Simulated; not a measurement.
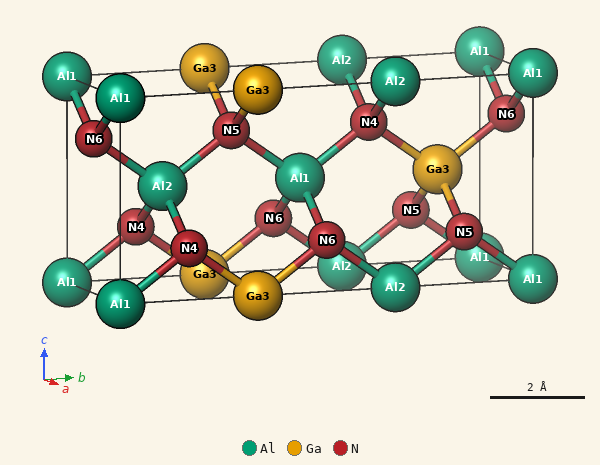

The starting structure (ball-and-stick view of the cell 2 times as large as that of the calculation, set on its symmetry axes, seen slightly off an axis; atoms are numbered from 1 in the order of the input). Near neighbours in the crystal (not all of them lie inside the picture): Al has 4 N at 1.93 Å; Ga has 4 N at 1.93 Å; N has 3 Al at 1.93 Å and 1 Ga at 1.93 Å; N has 2 Al at 1.93 Å and 2 Ga at 1.93 Å.

# Run report: Al2GaN3, geometry relaxation (part 1 of 2)

- system: Al2GaN3 (6 atoms in the cell)
- method: DFT, PBE, plane waves, PAW, no spin polarisation

The structure derives from a Materials Project entry. Figures and captions count atoms from 1; the log counts them from 0 in places.

## The program's output
```
Engine: dft, x86_64-unknown-linux-gnu
Pseudopotentials: kind: paw
Pseudopotential: Al, paw, valence charge 3, recommended cutoff 420 eV (normal), Al.paw
Pseudopotential: Ga, paw, valence charge 13, recommended cutoff 420 eV (normal), Ga.paw
Pseudopotential: N, paw, valence charge 5, recommended cutoff 420 eV (normal), N.paw
Functional definition: PBE
  parameter kappa = 0.804
  parameter beta = 0.06672455060314922
  exchange = pbe_x(kappa = kappa, mu = beta*pi^2/3)
  correlation = pbe_c(beta = beta)
Crystal: 6 atoms, lattice volume = 66.165 Å³
Basis set: ecut = 420 eV, 1273 PW (Γ), exchange–correlation on 80×108×128 points (8 copies of the dense FFT grid, shifted against one another)
Bands: 23, of which v1, the nominal top of the filled ones, is band 17 counted from 1 (16 counted from 0)
Symmetry: 4 space group operations
Space group: Imm2 (ITA 44), of the structure as read, at distance tolerance 4.0e-5 Å
k-points: 171 of 1000 (time reversal used)
Non-local potential: Al, projectors of the file, l = 0: 2, l = 1: 2, l = 2: 1
Non-local potential: Ga, projectors of the file, l = 0: 2, l = 1: 2, l = 2: 3, l = 3: 1
Non-local potential: N, projectors of the file, l = 0: 2, l = 1: 2, l = 2: 1
PAW form: soft (Blöchl's): semilocal exchange-correlation on the pseudo side does not see the compensation charge
PAW one-centre angular grid: Al, 110 points (default); XC on 64 Gauss nodes
PAW one-centre angular grid: Ga, 590 points (default); XC on 64 Gauss nodes
PAW one-centre angular grid: N, 110 points (default); XC on 64 Gauss nodes
Initial density: superposition of atomic densities (neutral atoms: chi_scale 0, normalization atom), corrected by the library's trained network
Initial wavefunctions: pseudopotential atomic-orbital guess
Functional: x = pbe(κ = 0.804, μ = 0.2195149727645171), c = pbe(β = 0.06672455060314922)
SCF iter   1: F=—  HF=-6016.232847 eV  |F-HF|=—  |Δ(HF+E_count)|=         —  Δρ=1.13e-3  dr2=7.94e-4  ethr=1.77e-3  ⟨swp⟩=6.6  Hψ=20127  notcnv=0
preconditioner: auto → none  [insulator: Δε(μ)=3.074 eV  Ē_g=14.941 eV  σ=0.020 eV  W_gap=1.00  n_scr=10 (ndim 8)  ℏωp=26.6 eV  f_vac=0.000  D(μ)=0.00/eV (n_scr^D=0)  ε∞_Penn≈4.2]
SCF iter   2: F=—  HF=-6016.233086 eV  |F-HF|=—  |Δ(HF+E_count)|=   2.39e-4  Δρ=5.64e-4  dr2=1.06e-4  ethr=2.33e-6  ⟨swp⟩=2.0  Hψ=8275  notcnv=0  defer=83
SCF iter   3: F=—  HF=-6016.233168 eV  |F-HF|=—  |Δ(HF+E_count)|=   8.22e-5  Δρ=1.53e-4  dr2=8.90e-6  ethr=3.13e-7  ⟨swp⟩=2.0  Hψ=6493  notcnv=0  defer=83
SCF iter   4: F=—  HF=-6016.233171 eV  |F-HF|=—  |Δ(HF+E_count)|=   3.27e-6  Δρ=6.12e-5  dr2=7.53e-7  ethr=2.62e-8  ⟨swp⟩=2.0  Hψ=6530  notcnv=0  defer=83
iter 5 did not close the SCF: its close was put off for the readings that it lacked (scf_convergence_deferred on its scf_iter line)
SCF iter   5: F=-6016.233172 eV  HF=-6016.233172 eV  |F-HF|=1.06e-7  |Δ(HF+E_count)|=   1.29e-6  Δρ=1.60e-5  dr2=6.24e-8  ethr=2.21e-9  ⟨swp⟩=2.0  Hψ=6479  notcnv=0  defer=83
SCF iter   6: F=-6016.233172 eV  HF=-6016.233172 eV  |F-HF|=3.23e-9  |Δ(HF+E_count)|=   1.21e-7  Δρ=2.43e-6  dr2=1.64e-9  ethr=1.83e-10  ⟨swp⟩=5.9  Hψ=16840  notcnv=0
SCF 1 converged in 6 iterations: F = -6016.233172 eV  dr2 = 1.64e-9
  greatest PAW one-centre occupation: 0.995 electrons in one spin orbital (limit 2), on the Ga atom at site 2 (counted from 0), in its partial waves of l = 2
relax step   1: F+E_penalty+E_count = -6016.23317234 eV  Δ(F+E_penalty+E_count) = +0.000e0 eV  max|allowed force component| = 1.249e0 eV/Å  Δτ_max = 0.0000 Å  P = +0.259 GPa  Ω = 66.165 Å³  (6 SCF iters, dr2 threshold 1.00e-7 eV, accepted)
Crystal: 6 atoms, lattice volume = 66.214 Å³
Initial density: handed on by an earlier stage of this run
Initial wavefunctions: those handed on with the density
iter 1 solved again at ethr=3.40e-5 eV; its pass at ethr=3.10e-3 eV (dr2=1.16e-2 eV) is discarded
SCF iter   1: F=—  HF=-6016.306782 eV  |F-HF|=—  |Δ(HF+E_count)|=         —  Δρ=3.55e-3  dr2=1.22e-2  ethr=3.40e-5  ⟨swp⟩=1.9  Hψ=18672  notcnv=0
preconditioner: auto → none  [insulator: Δε(μ)=3.064 eV  Ē_g=14.912 eV  σ=0.020 eV  W_gap=1.00  n_scr=10 (ndim 8)  ℏωp=26.6 eV  f_vac=0.000  D(μ)=0.00/eV (n_scr^D=0)  ε∞_Penn≈4.2]
SCF iter   2: F=—  HF=-6016.302541 eV  |F-HF|=—  |Δ(HF+E_count)|=   4.24e-3  Δρ=1.11e-3  dr2=4.11e-4  ethr=3.40e-5  ⟨swp⟩=2.1  Hψ=6493  notcnv=0
SCF iter   3: F=—  HF=-6016.302536 eV  |F-HF|=—  |Δ(HF+E_count)|=   4.56e-6  Δρ=4.03e-4  dr2=3.95e-5  ethr=1.21e-6  ⟨swp⟩=3.0  Hψ=7801  notcnv=0
SCF iter   4: F=—  HF=-6016.302550 eV  |F-HF|=—  |Δ(HF+E_count)|=   1.42e-5  Δρ=1.52e-4  dr2=5.91e-6  ethr=1.16e-7  ⟨swp⟩=2.9  Hψ=7077  notcnv=0
iter 5 did not close the SCF: its close was put off for the readings that it lacked (scf_convergence_deferred on its scf_iter line)
SCF iter   5: F=-6016.302551 eV  HF=-6016.302551 eV  |F-HF|=8.85e-8  |Δ(HF+E_count)|=   6.19e-7  Δρ=2.94e-5  dr2=2.39e-7  ethr=1.74e-8  ⟨swp⟩=2.6  Hψ=6886  notcnv=0
SCF iter   6: F=-6016.302551 eV  HF=-6016.302551 eV  |F-HF|=4.09e-9  |Δ(HF+E_count)|=   1.29e-7  Δρ=4.29e-6  dr2=1.11e-8  ethr=7.02e-10  ⟨swp⟩=2.1  Hψ=13782  notcnv=0
SCF 2 converged in 6 iterations: F = -6016.302551 eV  dr2 = 1.11e-8
relax step   2: F+E_penalty+E_count = -6016.30255105 eV  Δ(F+E_penalty+E_count) = -6.938e-2 eV  max|allowed force component| = 5.882e-1 eV/Å  Δτ_max = 0.0319 Å  P = -0.190 GPa  Ω = 66.214 Å³  energy of the carried Pulay correction = -1.518e-4 eV  (6 SCF iters, dr2 threshold 6.00e-7 eV, accepted)
Crystal: 6 atoms, lattice volume = 66.028 Å³
iter 1 solved again at ethr=3.00e-5 eV; its pass at ethr=3.10e-3 eV (dr2=1.02e-2 eV) is discarded
SCF iter   1: F=—  HF=-6016.329448 eV  |F-HF|=—  |Δ(HF+E_count)|=         —  Δρ=3.32e-3  dr2=1.08e-2  ethr=3.00e-5  ⟨swp⟩=1.7  Hψ=18572  notcnv=0
preconditioner: auto → none  [insulator: Δε(μ)=3.076 eV  Ē_g=14.938 eV  σ=0.020 eV  W_gap=1.00  n_scr=10 (ndim 8)  ℏωp=26.6 eV  f_vac=0.000  D(μ)=0.00/eV (n_scr^D=0)  ε∞_Penn≈4.2]
SCF iter   2: F=—  HF=-6016.325611 eV  |F-HF|=—  |Δ(HF+E_count)|=   3.84e-3  Δρ=1.08e-3  dr2=4.03e-4  ethr=3.00e-5  ⟨swp⟩=2.1  Hψ=6495  notcnv=0  defer=1
SCF iter   3: F=—  HF=-6016.325586 eV  |F-HF|=—  |Δ(HF+E_count)|=   2.53e-5  Δρ=3.86e-4  dr2=3.63e-5  ethr=1.18e-6  ⟨swp⟩=3.0  Hψ=7648  notcnv=0  defer=1
SCF iter   4: F=—  HF=-6016.325596 eV  |F-HF|=—  |Δ(HF+E_count)|=   1.05e-5  Δρ=1.36e-4  dr2=4.75e-6  ethr=1.07e-7  ⟨swp⟩=2.7  Hψ=6951  notcnv=0  defer=1
iter 5 did not close the SCF: its close was put off for the readings that it lacked (scf_convergence_deferred on its scf_iter line)
SCF iter   5: F=-6016.325596 eV  HF=-6016.325596 eV  |F-HF|=3.58e-8  |Δ(HF+E_count)|=   1.06e-7  Δρ=2.85e-5  dr2=2.31e-7  ethr=1.40e-8  ⟨swp⟩=2.5  Hψ=6789  notcnv=0  defer=1
SCF iter   6: F=-6016.325596 eV  HF=-6016.325596 eV  |F-HF|=8.99e-10  |Δ(HF+E_count)|=   9.36e-8  Δρ=4.68e-6  dr2=9.98e-9  ethr=6.78e-10  ⟨swp⟩=2.2  Hψ=14042  notcnv=0
SCF 3 converged in 6 iterations: F = -6016.325596 eV  dr2 = 9.98e-9
relax step   3: F+E_penalty+E_count = -6016.32559638 eV  Δ(F+E_penalty+E_count) = -2.305e-2 eV  max|allowed force component| = 2.979e-2 eV/Å  Δτ_max = 0.0280 Å  P = +0.268 GPa  Ω = 66.028 Å³  energy of the carried Pulay correction = +4.185e-4 eV  (6 SCF iters, dr2 threshold 6.00e-7 eV, accepted)
Crystal: 6 atoms, lattice volume = 66.133 Å³
iter 1 solved again at ethr=4.32e-7 eV; its pass at ethr=3.10e-3 eV (dr2=1.47e-4 eV) is discarded
SCF iter   1: F=—  HF=-6016.325524 eV  |F-HF|=—  |Δ(HF+E_count)|=         —  Δρ=4.79e-4  dr2=1.54e-4  ethr=4.32e-7  ⟨swp⟩=2.8  Hψ=19875  notcnv=0
preconditioner: auto → none  [insulator: Δε(μ)=3.054 eV  Ē_g=14.942 eV  σ=0.020 eV  W_gap=1.00  n_scr=10 (ndim 8)  ℏωp=26.6 eV  f_vac=0.000  D(μ)=0.00/eV (n_scr^D=0)  ε∞_Penn≈4.2]
SCF iter   2: F=—  HF=-6016.325479 eV  |F-HF|=—  |Δ(HF+E_count)|=   4.48e-5  Δρ=1.19e-4  dr2=5.02e-6  ethr=4.32e-7  ⟨swp⟩=2.0  Hψ=5463  notcnv=0
SCF iter   3: F=—  HF=-6016.325479 eV  |F-HF|=—  |Δ(HF+E_count)|=   3.00e-8  Δρ=4.62e-5  dr2=6.08e-7  ethr=1.48e-8  ⟨swp⟩=2.7  Hψ=7228  notcnv=0
iter 4 did not close the SCF: its close was put off for the readings that it lacked (scf_convergence_deferred on its scf_iter line)
SCF iter   4: F=-6016.325479 eV  HF=-6016.325479 eV  |F-HF|=9.73e-8  |Δ(HF+E_count)|=   2.20e-7  Δρ=1.47e-5  dr2=7.63e-8  ethr=1.79e-9  ⟨swp⟩=3.0  Hψ=7168  notcnv=0
iter 5 did not close the SCF: its close was put off for the readings that it lacked (scf_convergence_deferred on its scf_iter line)
SCF iter   5: F=-6016.325479 eV  HF=-6016.325479 eV  |F-HF|=1.30e-9  |Δ(HF+E_count)|=   1.77e-8  Δρ=3.16e-6  dr2=2.84e-9  ethr=2.24e-10  ⟨swp⟩=2.0  Hψ=6758  notcnv=0
SCF iter   6: F=-6016.325479 eV  HF=-6016.325479 eV  |F-HF|=1.17e-10  |Δ(HF+E_count)|=   1.75e-9  Δρ=6.34e-7  dr2=2.64e-10  ethr=8.36e-12  ⟨swp⟩=1.0  Hψ=11734  notcnv=0
SCF 4 converged in 6 iterations: F = -6016.325479 eV  dr2 = 2.64e-10
relax step   4: F+E_penalty+E_count = -6016.32547900 eV  Δ(F+E_penalty+E_count) = +1.174e-4 eV  max|allowed force component| = 5.292e-3 eV/Å  Δτ_max = 0.0018 Å  P = -0.035 GPa  Ω = 66.133 Å³  energy of the carried Pulay correction = +9.599e-5 eV  (6 SCF iters, dr2 threshold 3.57e-7 eV, accepted)
Initial wavefunctions: pseudopotential atomic-orbital guess (no wavefunctions were taken with the density)
iter 1 solved again at ethr=2.95e-8 eV; its pass at ethr=3.10e-3 eV (dr2=1.00e-5 eV) is discarded
SCF iter   1: F=—  HF=-6016.325372 eV  |F-HF|=—  |Δ(HF+E_count)|=         —  Δρ=5.26e-6  dr2=2.23e-9  ethr=2.95e-8  ⟨swp⟩=3.0  Hψ=31202  notcnv=0
preconditioner: auto → none  [insulator: Δε(μ)=3.056 eV  Ē_g=14.945 eV  σ=0.020 eV  W_gap=1.00  n_scr=10 (ndim 8)  ℏωp=26.6 eV  f_vac=0.000  D(μ)=0.00/eV (n_scr^D=0)  ε∞_Penn≈4.2]
SCF iter   2: F=—  HF=-6016.325373 eV  |F-HF|=—  |Δ(HF+E_count)|=   9.13e-7  Δρ=2.62e-6  dr2=4.90e-10  ethr=6.57e-12  ⟨swp⟩=2.1  Hψ=6861  notcnv=0
iter 3 did not close the SCF: its close was put off for the readings that it lacked (scf_convergence_deferred on its scf_iter line)
SCF iter   3: F=-6016.325373 eV  HF=-6016.325373 eV  |F-HF|=8.09e-11  |Δ(HF+E_count)|=   2.94e-9  Δρ=5.20e-7  dr2=3.38e-11  ethr=1.44e-12  ⟨swp⟩=2.0  Hψ=6766  notcnv=0
iter 4 did not close the SCF: its close was put off for the readings that it lacked (scf_convergence_deferred on its scf_iter line)
SCF iter   4: F=-6016.325373 eV  HF=-6016.325373 eV  |F-HF|=9.09e-13  |Δ(HF+E_count)|=  1.08e-10  Δρ=7.89e-8  dr2=1.68e-12  ethr=1.00e-12  ⟨swp⟩=2.7  Hψ=6289  notcnv=0
iter 5 did not close the SCF: its close was put off for the readings that it lacked (scf_convergence_deferred on its scf_iter line)
SCF iter   5: F=-6016.325373 eV  HF=-6016.325373 eV  |F-HF|=9.09e-13  |Δ(HF+E_count)|=    0.00e0  Δρ=3.00e-8  dr2=1.92e-13  ethr=1.00e-12  ⟨swp⟩=1.0  Hψ=3933  notcnv=0
iter 6 did not close the SCF: its close was put off for the readings that it lacked (scf_convergence_deferred on its scf_iter line)
SCF iter   6: F=-6016.325373 eV  HF=-6016.325373 eV  |F-HF|=3.64e-12  |Δ(HF+E_count)|=  1.82e-12  Δρ=5.75e-9  dr2=1.68e-14  ethr=1.00e-12  ⟨swp⟩=1.0  Hψ=3933  notcnv=0
SCF iter   7: F=-6016.325373 eV  HF=-6016.325373 eV  |F-HF|=3.64e-12  |Δ(HF+E_count)|=    0.00e0  Δρ=1.50e-9  dr2=8.02e-16  ethr=1.00e-12  ⟨swp⟩=1.0  Hψ=8550  notcnv=0
SCF 5 converged in 7 iterations: F = -6016.325373 eV  dr2 = 8.02e-16
relax step   5: F+E_penalty+E_count = -6016.32537259 eV  Δ(F+E_penalty+E_count) = +1.064e-4 eV  max|allowed force component| = 5.295e-3 eV/Å  Δτ_max = 0.0000 Å  P = -0.037 GPa  Ω = 66.133 Å³  stress off target by 7.55e-2 GPa  SCF on the basis re-selected at this cell (its energy is not comparable with the rows above)  (7 SCF iters)
```

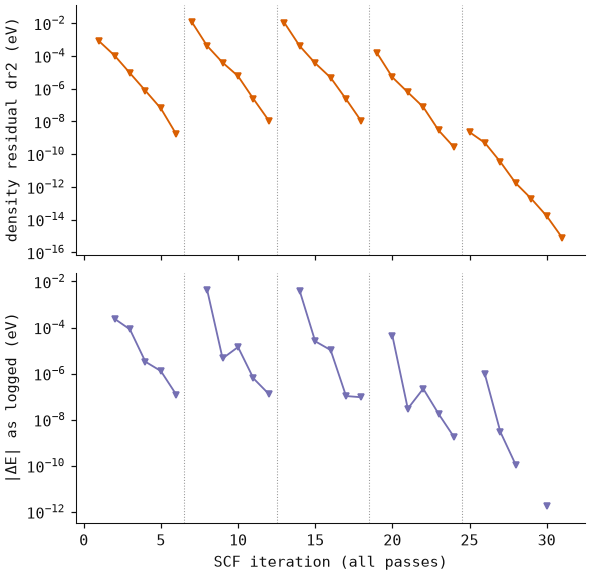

Convergence of the self-consistent field: density residual dr2 and size of the energy change against the SCF iteration. The dotted lines part the SCF passes of the relaxation: geometry steps, rejected trials and re-solves on a re-selected basis. The 5 passes take 6 to 7 iterations each, 31 in all.

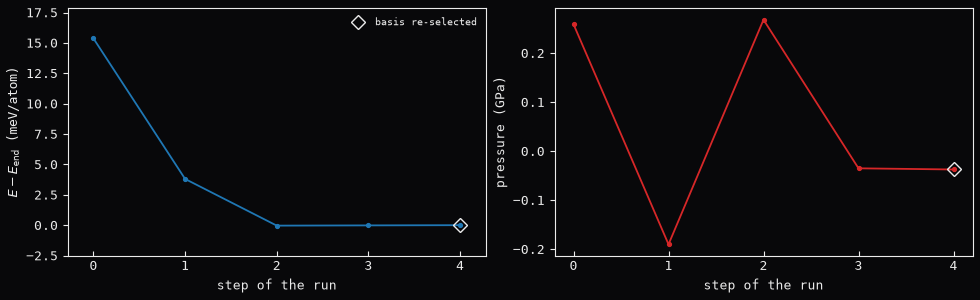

Progress of the relaxation, step by step (the first geometry is step 0 here and step 1 in the log).

Cost: the run behind this (6 atoms in its input) took 64 s on one thread of Intel Xeon 6975P-C (Granite Rapids), with a peak memory of 0.69 GiB. Command: `dft run input.yaml --threads 1 --pin off --max-ram 2560MiB --backend cpu --events-out ev --progress --plain --runs-dir out`. The host was shared with other jobs. The program was a development build.
